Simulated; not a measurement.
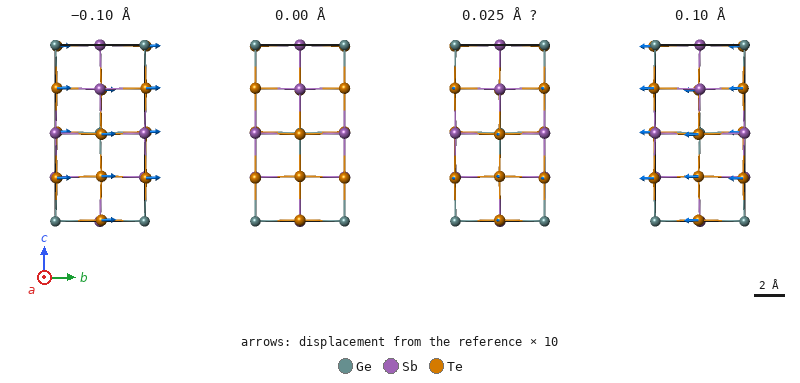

Crystalline GeSb₂Te₄ (I-4m2): the whole Te sublattice is shifted rigidly, towards the nearest copy of atom 1 (Ge) at 3.008 Å, all else fixed. The picture is a ball-and-stick view of the conventional cell (2 times the calculation's cell), seen along the a axis. Blue arrows: displacements from the reference. Lengths and directions refer to the drawn axes.

Theory: DFT PBEsol, scalar-relativistic, plane waves, PAW. (plane-wave cutoff 420 eV; k-point mesh 10 × 10 × 10; occupations gaussian; smearing width 0.15 eV; no spin polarisation). Energies (free energies at the smearing named) are counted from the relaxed crystal.

| displacement (Å) | E − E(ref) (meV/cell) |
| --- | --- |
| −0.100 | −8.1 |
| −0.075 | −5.2 |
| −0.050 | −2.5 |
| 0.000 | 0.0 |
| 0.025 | ? |
| 0.075 | −5.2 |
| 0.100 | −8.1 |

**Estimate the missing energy from the other rows, and compare with the calculation.**

A straight line between the two neighbours gives −1.7 meV/cell. A cubic through the four nearest rows (−0.050, 0.000, 0.075, 0.100) gives, with Lagrange weights, (−0.1000)(−2.5) + (0.7500)(0.0) + (0.6000)(−5.2) + (−0.2500)(−8.1) = −0.8 meV/cell. The calculation gives −0.7 meV/cell, so the cubic is 0.1 meV/cell too low and the straight line 1.0 meV/cell too low, as the curve bends downwards here.

The whole profile:

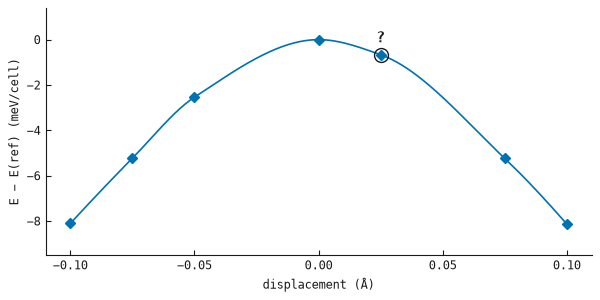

Timing: 7 of the runs behind this (PBEsol single point; inputs of 7 atoms) needed 41 to 78 s of wall time each (median 75 s), on 2 threads of Intel Xeon 6975P-C (Granite Rapids). Launch command: `dft run input.yaml --threads 2 --pin off --max-ram 5120MiB --backend cpu --events-out ev --progress --plain --runs-dir out`. The hosts were shared with other jobs. The program was a development build.
